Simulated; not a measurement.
Ti2O: several calculations on one system

## 1. Relaxation

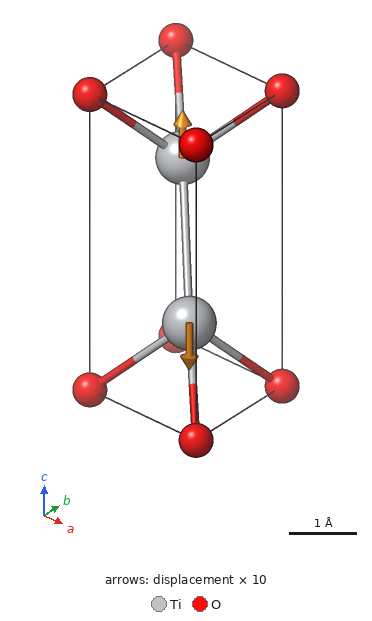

This is a relaxation of crystalline Ti$_{2}$O (set up in P-3m1) (coarse preliminary run). The starting structure is drawn; orange arrows show the displacements (the part carried along by the change of the cell is left out), 10 times their true length.

The picture is a ball-and-stick view of the cell of the calculation, seen from a free direction.

The calculation used an electronic-structure code, DFT PBEsol, scalar-relativistic, plane waves, PAW.

Input
```yaml
crystal:
  lattice:
    - [2.9193980238, 0.0, 0.0]
    - [-1.4596990119, 2.5282728524, 0.0]
    - [0.0, 0.0, 4.713]
  atoms:
    - { symbol: Ti, position: [0.6666666667, 0.3333333333, 0.27874] }
    - { symbol: Ti, position: [0.3333333333, 0.6666666667, 0.72126] }
    - { symbol: O, position: [0.0, 0.0, 0.0] }
basis:
  ecutwfc: 420
kpoints:
  mp_grid: { grid: [6, 6, 4] }
hamiltonian:
  xc: pbesol
scf:
  occupations: { method: gaussian, width: 0.1 }
output:
  forces: true
  stress: true
  eigenvalues: true
relax:
  adjacent_minimum: "off"
  f_tol: 0.05
  max_steps: 80
  cell: { stress_tol: 0.5 }
```

Command:
```bash
dft run input.yaml --threads 1 --pin off --max-ram 2560MiB --backend cpu --events-out ev --progress --plain --runs-dir out
```

Q: Which element moves most?

A: Titanium: up to 0.077 Å, against 0.000 Å for oxygen.

Q: Describe the change and its energy.

A: After 3 accepted moves (4 points after the start) the energy has fallen by 0.103 eV per cell of the calculation. The largest force component goes from 1.3 to 0.0022 eV/Å. Pressure: 4.50 GPa at the start and −0.01 GPa at the end. At 1 point the geometry stayed and the basis and grid were re-selected for the new cell (energy shift of 2.4 meV per cell of the calculation at most each time). The largest moves relative to the cell, 0.077 Å, are those of Ti1 and Ti2. Ti1 goes along −c. O stays in place. The volume changes by +2.6 %, with a = b 2.919 → 2.956 Å (+1.2 %), c 4.713 → 4.716 Å (+0.1 %). Some distances before and after: Ti1–Ti2 2.682 → 2.817 Å, Ti1–Ti2 (another image) 3.122 → 3.006 Å, Ti1–Ti1 2.919 → 2.956 Å, Ti1–O3 2.137 → 2.108 Å. Bond angles that change, for instance: Ti1–O3–Ti1 86.2° → 89.0°, Ti1–O3–Ti2 93.8° → 91.0°. The space group stays P-3m1 (No. 164). The run took 6.5 s on 1 thread of AMD EPYC 7R43 64-Core Processor (Zen 3), on a shared host, peak memory 0.36 GiB.

## 2. A change

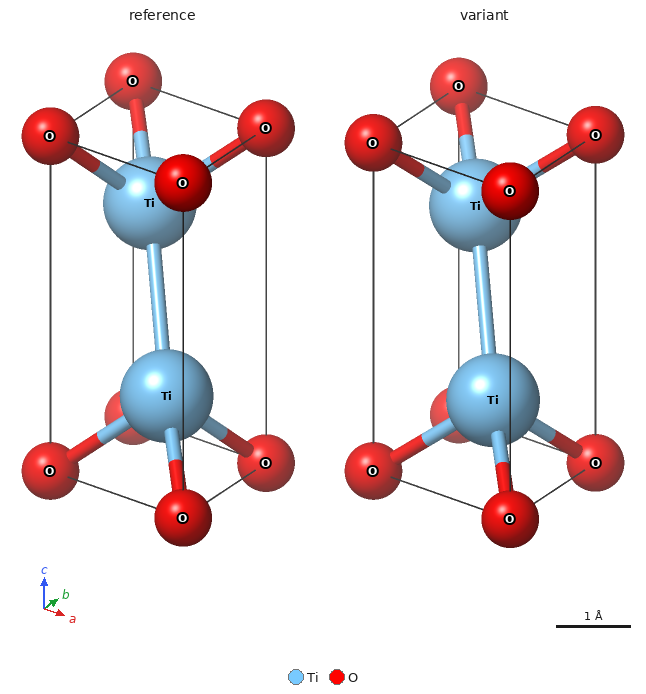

Left: crystalline Ti₂O (set up in P-3m1). Right: the same structure after one change, at the same scale. A ball-and-stick model of the cell of the calculation, seen slightly off an axis.

All numbers below come from DFT PBEsol, scalar-relativistic, plane waves, PAW. Set-up: plane-wave cutoff 420 eV; k-point mesh 24 × 24 × 12; occupations gaussian; smearing width 0.1 eV; no spin polarisation.

**Which change leads from the left to the right?**

Biaxial strain in the a–b plane, +3.0 %, is applied. The c axis and the atoms are relaxed.

**How do the computed properties respond?**

Energy change: +22.3 meV per atom. Pressure: 0.0 GPa before, −6.5 GPa after. The principal stresses (compression positive) are 0.0 GPa along c and −9.7 GPa across it. The drawn cell changes as follows: a = b 2.953 → 3.042 Å (+3.0 %), c 4.724 → 4.629 Å (−2.0 %); the volume changes by +4.0 %. The largest moves relative to the cell, 0.029 Å, are those of Ti atoms. O stays in place. Among the bonded contacts that change: Ti–Ti 2.953 → 3.042 Å, Ti–Ti 3.011 → 2.953 Å, Ti–Ti 2.817 → 2.858 Å, O–Ti 2.109 → 2.120 Å. The space group stays P-3m1 (No. 164).

## 3. Series

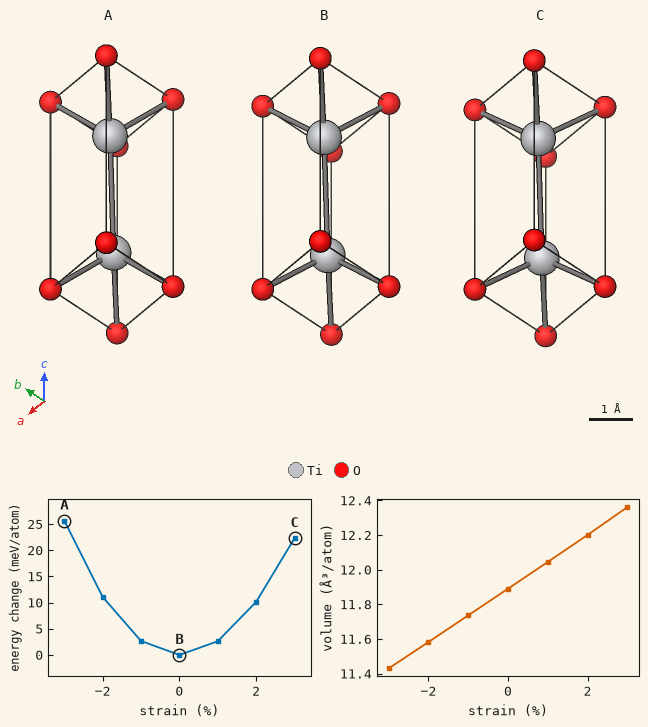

Members of a series of calculations on crystalline Ti2O (set up in P-3m1), marked on the first curve. The picture is a ball-and-stick view of the cell of the calculation, seen from a free direction.

The calculation used DFT PBEsol, scalar-relativistic, plane waves, PAW. (plane-wave cutoff 420 eV; k-point mesh 24 × 24 × 12; occupations gaussian; smearing width 0.1 eV; no spin polarisation)

Which kind of strain is it, and how does the structure respond?

Answer. Biaxial strain in the a–b plane, c and atoms relaxed. A (strain −3.0 %): energy change 25.7 meV/atom, volume 11.43 Å³ per atom. B (strain 0.0 %): energy change 0.0 meV/atom, volume 11.89 Å³ per atom. C (strain 3.0 %): energy change 22.3 meV/atom, volume 12.36 Å³ per atom. The rest compares A with C. The drawn cell changes as follows: a = b 2.864 → 3.042 Å (+6.2 %), c 4.826 → 4.629 Å (−4.1 %); the volume changes by +8.1 %. Among the bonded contacts that change: Ti–Ti 2.864 → 3.042 Å, Ti–Ti 3.071 → 2.953 Å, Ti–Ti 2.783 → 2.858 Å.
